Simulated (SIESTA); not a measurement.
# Energy of TiS3 along an even scaling of the cell

System: TiS3 (P2₁/m, 8 atoms in the cell).
Method: Kohn-Sham DFT of a periodic cell, LDA, PseudoDojo 0.4 standard, converted to PSML, no spin polarisation (SIESTA 5.4.2).

The 7 runs differ only in the geometry, by an even scaling of the cell at fixed fractional positions. The structure derives from an entry of the Crystallography Open Database.

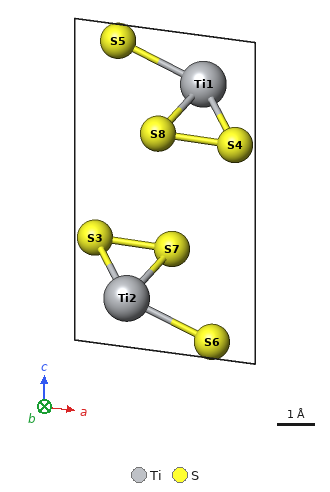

Figure 1. The structure of run 4 (ball-and-stick view of the cell of the calculation, along the b axis; atoms are numbered from 1 in the order of the input). An atom can appear more than once, as a periodic image.

### Input of run 4
```
SystemName                      TiS3
SystemLabel                     TiS3
NumberOfSpecies                 2
NumberOfAtoms                   8
%block ChemicalSpeciesLabel
  1  22 Ti
  2  16 S
%endblock ChemicalSpeciesLabel

LatticeConstant                 1.0 Ang
%block LatticeVectors
     4.9476000000     0.0000000000     0.0000000000
     0.0000000000     3.3787000000     0.0000000000
    -1.1595383790     0.0000000000     8.6707107643
%endblock LatticeVectors
AtomicCoordinatesFormat         Fractional
%block AtomicCoordinatesAndAtomicSpecies
     0.7128000000     0.7500000000     0.8490000000  1  Ti
     0.2872000000     0.2500000000     0.1510000000  1  Ti
     0.1117000000     0.7500000000     0.3270000000  2  S
     0.8883000000     0.2500000000     0.6730000000  2  S
     0.2399000000     0.7500000000     0.9486000000  2  S
     0.7601000000     0.2500000000     0.0514000000  2  S
     0.5386000000     0.7500000000     0.3236000000  2  S
     0.4614000000     0.2500000000     0.6764000000  2  S
%endblock AtomicCoordinatesAndAtomicSpecies

%block kgrid.MonkhorstPack
    4   0   0  0.0
    0   6   0  0.0
    0   0   2  0.0
%endblock kgrid.MonkhorstPack
XC.Functional                   LDA
XC.Authors                      PW92
PAO.BasisSize                   DZP
PAO.EnergyShift                 0.003 Ry
Mesh.Cutoff                     800 Ry
OccupationFunction              FD
ElectronicTemperature           0.05 eV
MaxSCFIterations                120
SCF.MustConverge                false
SCF.Mixer.Method                Pulay
SCF.Mixer.Weight                0.25
SCF.Mixer.History               8
SCF.DM.Tolerance                5.0e-05
SCF.H.Tolerance                 1.0e-03 eV
WriteForces                     true
Charge.Mulliken                 end
%block PAO.Basis
  Ti 5
  n=3 0 2
    3.157 0.000
  n=4 0 2
    8.686 0.000
  n=3 1 2
    3.575 0.000
  n=4 1 1
    8.686
  n=3 2 2
    6.229 0.000
%endblock PAO.Basis
```

Command:
```bash
siesta TiS3.fdf > TiS3.out 2>&1
```

Lattice vectors (Å) and fractional positions of run 4:
```
   4.947600    0.000000    0.000000
   0.000000    3.378700    0.000000
  -1.159538    0.000000    8.670711
Ti  0.712800  0.750000  0.849000
Ti  0.287200  0.250000  0.151000
S   0.111700  0.750000  0.327000
S   0.888300  0.250000  0.673000
S   0.239900  0.750000  0.948600
S   0.760100  0.250000  0.051400
S   0.538600  0.750000  0.323600
S   0.461400  0.250000  0.676400
```

Run 3 differs from it as follows:
```diff
-     4.9476000000     0.0000000000     0.0000000000
-     0.0000000000     3.3787000000     0.0000000000
-    -1.1595383790     0.0000000000     8.6707107643
+     4.9143936303     0.0000000000     0.0000000000
+     0.0000000000     3.3560234778     0.0000000000
+    -1.1517560077     0.0000000000     8.6125163212
```

### Results, with one run withheld

```tsv
run	volume per atom (Å³)	free energy per atom, from the lowest run given (meV)	pressure (GPa)	gap on the mesh (eV)
1	17.031	4.35	3.21	0.08
2	17.393	0.00	0.69	0.10
3	17.756	?	?	?
4	18.118	7.00	−3.62	0.15
5	18.480	17.30	−5.46	0.17
6	18.843	31.55	−7.10	0.19
7	19.205	49.33	−8.58	0.21
```

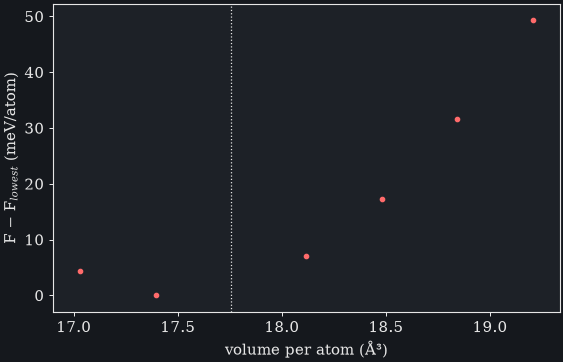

Figure 2. Free energy per atom of the runs given; the dotted line marks run 3.

Fit the runs given and predict run 3.

A cubic polynomial in V^(−2/3) (the Birch–Murnaghan form), fitted to the 6 runs given, misses them by at most 0.01 meV per atom. With x = V^(−2/3) − 0.14479 Å⁻², it reads F = 7.7548 − 4456.6 x + 6.2146e+05 x² + 3.1368e+05 x³ (meV per atom). At run 3 it gives 1.07 meV per atom, and the run itself gives 1.07. The slope of the fit gives a pressure −dF/dV of −1.59 GPa there, and the run prints −1.58 GPa. The fit has its minimum at 17.498 Å³ per atom, where V d²F/dV² gives 112 GPa. Cell shape and fractional positions are held, so this is the stiffness under even scaling; the relaxed bulk modulus wasn't computed and can be far lower in a crystal of layers, chains or molecules like this one. The gap on the mesh goes, without turning, from 0.08 eV in run 1 to 0.21 eV in run 7; run 3 has 0.13 eV. These are gaps of this functional on this mesh, which can miss the band edges; they aren't the measured gap.

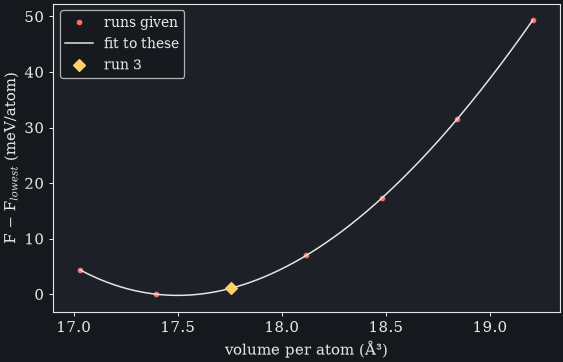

Figure 3. The fit and the withheld run.

### Some lines of the output (run 3)
```
[...]
outcell: Cell volume (Ang**3)        :    142.0447
stepf: Fermi-Dirac step function
siesta: Etot    =     -5037.601900
siesta: FreeEng =     -5037.601960
        iscf     Eharris(eV)        E_KS(eV)     FreeEng(eV)     dDmax    Ef(eV) dHmax(eV)
siesta: E_KS(eV) =            -5042.0399
siesta: E_KS - E_eggbox =     -5042.0399
siesta: Etot    =     -5042.039947
siesta: FreeEng =     -5042.045143
siesta:         Fermi =      -5.801590
siesta: Cell volume =        142.044685 Ang**3
    Orbital volume contribution        =           6.451260 eV
```

Notes: Points of doubt noted for this run: mulliken charges of long orbitals. With a small basis of atomic orbitals these values can differ much from converged plane-wave results.

Time and hardware: 7 timed runs behind this (LDA single point; inputs of 8 atoms) needed 2 to 2.4 min of wall time each (median 2.2 min), on one thread of Arm Neoverse V1. The hosts were shared with other jobs.
